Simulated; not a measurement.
# HfS3 (P2_1/m): equation of state

How stiff is HfS3 in PBEsol, and what volume does it want? The cell is scaled to several volumes.

Program: an electronic-structure code. These are calculated values, not measurements. Logs are shortened: lines on timing, memory, paths and dates and some standing lists are left out, and cuts for length are marked.

### Step 1. Starting point

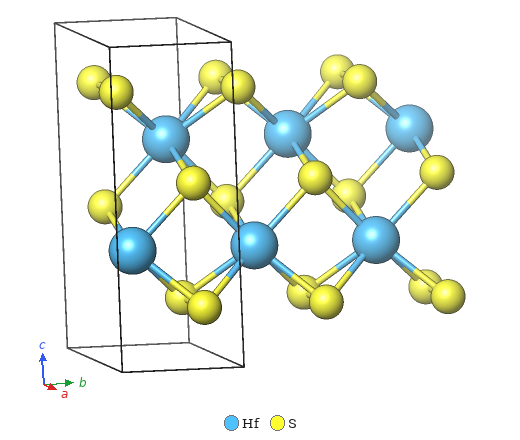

The structure, seen slightly off an axis (hafnium blue, sulfur yellow).

The cell is a database's computed one.

### Step 2. Single point, PBEsol, 19.73 Å³/atom (volume scaled by 0.94)

Input file input.yaml:

```yaml
crystal:
  lattice:
    - [5.0292063594, 0.0, 0.0]
    - [0.0, 3.5254172141, 0.0]
    - [-1.1812652011, 0.0, 8.9039028753]
  atoms:
    - { symbol: Hf, position: [0.71441515, 0.25, 0.34864046] }
    - { symbol: Hf, position: [0.28558485, 0.75, 0.65135954] }
    - { symbol: S, position: [0.47284278, 0.75, 0.17804855] }
    - { symbol: S, position: [0.52715722, 0.25, 0.82195145] }
    - { symbol: S, position: [0.76229764, 0.75, 0.55190101] }
    - { symbol: S, position: [0.23770236, 0.25, 0.44809899] }
    - { symbol: S, position: [0.12427096, 0.25, 0.82181522] }
    - { symbol: S, position: [0.87572904, 0.75, 0.17818478] }
hamiltonian:
  xc: pbesol
  pseudopotentials: { kind: paw }
kpoints:
  mp_grid: { grid: [5, 7, 3] }
scf:
  occupations: { method: fermi_dirac, width: 0.05 }
output:
  forces: true
  stress: true
  eigenvalues: true
```

Potentials or basis: built-in PAW.

Run with:

```
> dft run input.yaml --threads 4 --pin off --max-ram 11264MiB --backend cpu --events-out ev --progress --plain --runs-dir out
```

What it wrote:

```text
Warning: RAYON_NUM_THREADS=4 ignored (pool sized by the plan → 4); use --threads N
Engine: dft, aarch64-unknown-linux-gnu
Pseudopotentials: kind: paw
Pseudopotential: Hf, paw, valence charge 26, recommended cutoff 420 eV (normal), Hf.paw
Pseudopotential: S, paw, valence charge 6, recommended cutoff 420 eV (normal), S.paw
Functional definition: PBEsol
  exchange = pbesol_x
  correlation = pbesol_c
Crystal: 8 atoms, lattice volume = 157.867 Å³
Basis set: ecut = 420 eV, 3073 PW (Γ), exchange–correlation on 72×48×128 points (8 copies of the dense FFT grid, shifted against one another)
Bands: 53, of which v1, the nominal top of the filled ones, is band 44 counted from 1 (43 counted from 0)
Symmetry: 4 space group operations
Space group: P21/m (ITA 11), of the structure as read, at distance tolerance 5.4e-5 Å
k-points: 32 of 105
Non-local potential: Hf, projectors of the file, l = 0: 3, l = 1: 2, l = 2: 2, l = 3: 3
Non-local potential: S, projectors of the file, l = 0: 2, l = 1: 2, l = 2: 2
PAW form: soft (Blöchl's): semilocal exchange-correlation on the pseudo side does not see the compensation charge
PAW frozen core: Hf, regenerated for the run's functional, and the local potential with it (the file was generated under x = pbe(κ = 0.804, μ = 0.2195149727645171), c = pbe(β = 0.06672455060314922))
PAW frozen core: S, regenerated for the run's functional, and the local potential with it (the file was generated under x = pbe(κ = 0.804, μ = 0.2195149727645171), c = pbe(β = 0.06672455060314922))
PAW one-centre angular grid: Hf, 590 points (default); XC on 64 Gauss nodes
PAW one-centre angular grid: S, 110 points (default); XC on 64 Gauss nodes
Initial density: superposition of atomic densities (neutral atoms: chi_scale 0, normalization atom), corrected by the library's trained network
Initial wavefunctions: pseudopotential atomic-orbital guess
Functional: x = pbesol(κ = 0.804, μ = 0.12345679012345678), c = pbesol(β = 0.046)
SCF iter   1: F=—  HF=-36515.313964 eV  |F-HF|=—  |Δ(HF+E_count)|=         —  Δρ=6.47e-3  dr2=1.57e-1  ethr=1.77e-3  ⟨swp⟩=6.2  Hψ=6828  notcnv=0  defer=3
preconditioner: auto → Resta (q_TF=auto, 2.475 Å⁻¹)  ε∞=5.7  [insulator: Δε(μ)=0.796 eV  Ē_g=11.586 eV  σ=0.050 eV  W_gap=1.00  n_scr=40 (ndim 8)  ℏωp=25.1 eV  f_vac=0.056  D(μ)=0.00/eV (n_scr^D=0)  ε∞_Penn≈5.7]
SCF iter   2: F=—  HF=-36515.289280 eV  |F-HF|=—  |Δ(HF+E_count)|=   2.47e-2  Δρ=2.52e-3  dr2=1.16e-2  ethr=1.78e-4  ⟨swp⟩=2.7  Hψ=2267  notcnv=0  defer=82
SCF iter   3: F=—  HF=-36515.289529 eV  |F-HF|=—  |Δ(HF+E_count)|=   2.49e-4  Δρ=1.01e-3  dr2=1.72e-3  ethr=1.32e-5  ⟨swp⟩=2.0  Hψ=2631  notcnv=0  defer=50
automatic band count: iteration 3 solves 52 bands in place of 53: the levels show a gap, and the empty bands left out lie too high to hold charge; the band table lists the bands solved (type scf.n_extra_bands for more)
SCF iter   4: F=—  HF=-36515.289768 eV  |F-HF|=—  |Δ(HF+E_count)|=   2.38e-4  Δρ=4.54e-4  dr2=4.06e-4  ethr=1.95e-6  ⟨swp⟩=2.0  Hψ=3022  notcnv=0  defer=50
SCF iter   5: F=—  HF=-36515.289569 eV  |F-HF|=—  |Δ(HF+E_count)|=   1.99e-4  Δρ=1.42e-4  dr2=3.43e-5  ethr=4.61e-7  ⟨swp⟩=2.0  Hψ=3022  notcnv=0  defer=50
SCF iter   6: F=—  HF=-36515.289694 eV  |F-HF|=—  |Δ(HF+E_count)|=   1.25e-4  Δρ=3.25e-5  dr2=2.84e-6  ethr=3.90e-8  ⟨swp⟩=2.0  Hψ=3032  notcnv=0  defer=50
SCF iter   7: F=—  HF=-36515.289695 eV  |F-HF|=—  |Δ(HF+E_count)|=   9.12e-7  Δρ=9.10e-6  dr2=2.58e-7  ethr=3.23e-9  ⟨swp⟩=2.0  Hψ=2640  notcnv=0  defer=50
SCF iter   8: F=-36515.289695 eV  HF=-36515.289695 eV  |F-HF|=1.11e-9  |Δ(HF+E_count)|=   1.79e-7  Δρ=3.41e-6  dr2=3.55e-8  ethr=1.14e-10  ⟨swp⟩=8.4  Hψ=6775  notcnv=0
SCF 1 converged in 8 iterations: F = -36515.289695 eV  dr2 = 3.55e-8
SCF converged after 8 iterations
Free energy (F): -36515.289695 eV
Harris-Foulkes:  -36515.289695 eV  (|F-HF|=1.11e-9)
Internal energy: -36515.289684 eV  (E = F + TS)
E sigma→0 (E₀):  -36515.289690 eV
Entropy (-TS):   -0.000012 eV (-0.001 meV/atom)
Fermi energy:    10.092173 eV
--- Per-component energies (eV) ---
  E_band       = -325.770965
  E_kinetic    = 1496.760291
  E_local      = -17961.364379  (includes V_loc(G=0)·N_el)
  E_nonlocal   = -2303.175818
  E_hartree    = 8345.695982
  E_xc         = -1176.496083
  E_vxc        = -1062.038816  (∫ρ·V_xc dr)
  E_paw        = -17118.614039  (= ΣΔE_a)
  E_vpaw       = 2812.656427  (= ΣTr[D̂ρ^β])
  E_aug_tail   = 0.000007  (compensation charges beyond the density's cutoff)
  E_ewald      = -7800.969523
  E_core_change = 2.873879  (= ΣΔE_core)
  E_smearing   = -0.000012  (= −TS)
  E_closure    = -0.000000  (closes the sum)
  Σ components = -36515.289695   (vs F -36515.289695, Δ=0.00e0)
--- Forces (eV/Å), atoms counted from 1 ---
  atom   1  Hf     0.00199532     0.00000000     0.12507305
  atom   2  Hf    -0.00199532    -0.00000000    -0.12507305
  atom   3  S     -1.22938191    -0.00000000    -0.38918747
  atom   4  S      1.22938191     0.00000000     0.38918747
  atom   5  S     -0.00486909     0.00000000     0.50883777
  atom   6  S      0.00486909    -0.00000000    -0.50883777
  atom   7  S     -1.23398966     0.00000000     0.37557015
  atom   8  S      1.23398966    -0.00000000    -0.37557015
  max |Σ_I F_I| component: 0.00e0 eV/Å
--- Stress (GPa, compression-positive) ---
        6.003554       0.000000       0.030450
        0.000000       4.818845       0.000000
        0.030450       0.000000       4.577974
  P = ⅓ Tr σ = 5.1335 GPa (51.335 kbar)
--- Band table (eV; the first three rows and the last of 32) ---
  k-point 0: bands = ["-51.8102", "-51.8090", "-20.6713", "-20.6332", "-20.5262", "-20.5163", "-20.4466", "-20.4199", "-6.0405", "-5.7410", "-3.3667", "-2.1525", "-1.8033", "-1.8008", "-1.7914", "-1.7811", "-1.7708", "-1.7668", "-1.7555", "-1.7555", "-1.7511", "-1.7461", "-1.7410", "-1.7212", "-1.7193", "-1.5323", "-0.4487", "-0.4315", "3.3766", "3.6848", "4.4119", "4.7167", "4.8464", "5.8140", "5.9789", "7.0075", "7.4478", "8.4532", "8.9540", "9.1014", "9.1227", "9.2850", "9.4936", "9.6082", "10.5847", "11.2908", "13.4970", "13.5351", "13.8162", "14.1619", "14.3571", "14.4026"]
  k-point 1: bands = ["-51.8102", "-51.8090", "-20.6713", "-20.6333", "-20.5262", "-20.5163", "-20.4466", "-20.4199", "-5.9725", "-5.8229", "-3.3449", "-2.1525", "-1.8033", "-1.8008", "-1.7931", "-1.7765", "-1.7710", "-1.7666", "-1.7556", "-1.7554", "-1.7511", "-1.7461", "-1.7408", "-1.7212", "-1.7193", "-1.5333", "-0.4529", "-0.4274", "3.4519", "3.6759", "3.8982", "4.7201", "5.4189", "5.8417", "5.9389", "7.1486", "7.4839", "8.1246", "8.8569", "9.1292", "9.1983", "9.2771", "9.4525", "9.5854", "10.5032", "11.3778", "13.4811", "13.5482", "13.8466", "14.0191", "14.2713", "14.4077"]
  k-point 2: bands = ["-51.8091", "-51.8080", "-20.6612", "-20.6297", "-20.5651", "-20.5593", "-20.4411", "-20.4170", "-5.9240", "-5.6729", "-3.3009", "-2.1455", "-1.8017", "-1.8007", "-1.7911", "-1.7826", "-1.7764", "-1.7740", "-1.7568", "-1.7550", "-1.7458", "-1.7421", "-1.7407", "-1.7236", "-1.7228", "-1.5269", "-0.3951", "-0.3803", "3.5221", "3.6463", "4.5857", "4.8258", "4.8723", "5.5967", "5.8757", "6.7875", "6.9296", "8.3915", "8.5687", "8.6013", "8.8189", "8.9513", "9.1341", "9.3052", "11.3754", "11.9089", "13.4807", "13.6251", "13.9463", "14.0437", "14.1180", "14.1346"]
  k-point 31: bands = ["-51.8043", "-51.8043", "-20.7322", "-20.7311", "-20.6111", "-20.6079", "-20.4177", "-20.4158", "-5.3209", "-5.2889", "-2.3860", "-2.2694", "-1.8406", "-1.8378", "-1.7945", "-1.7943", "-1.7856", "-1.7838", "-1.7526", "-1.7526", "-1.7414", "-1.7396", "-1.7292", "-1.7290", "-1.6635", "-1.6222", "-0.9907", "-0.9704", "3.7747", "3.9626", "5.2072", "5.3003", "5.9200", "6.0508", "6.0954", "6.1876", "6.3523", "6.4349", "7.5102", "7.6159", "7.8439", "8.0770", "8.4921", "8.5459", "11.6956", "11.8027", "12.9579", "13.3043", "13.5657", "13.7398", "14.0750", "14.4337"]
```

It took 4.7 s on 4 threads of Arm Neoverse V1, shared host; peak memory 0.61 GiB.

Results:

```
Free energy            : -36515.2897 eV
Pressure               : 5.1 GPa
Largest force          : 1.290 eV/Å
Band gap on the k mesh : 0.87 eV, indirect (least direct gap 0.92 eV)
```

Caveat: odd divisions of the mesh miss points on the zone boundary, where band edges often lie, so the gap on the mesh can be too wide; spin-orbit coupling is left out, which moves the levels of the heavy elements; this functional lacks dispersion, which binds the layers, so the pressure and a relaxed spacing across them are unreliable; the PAW data sets come from PBE, with cores solved anew for the run's functional, which leaves a small shift of forces and pressure.

[end of part 1 of 2]
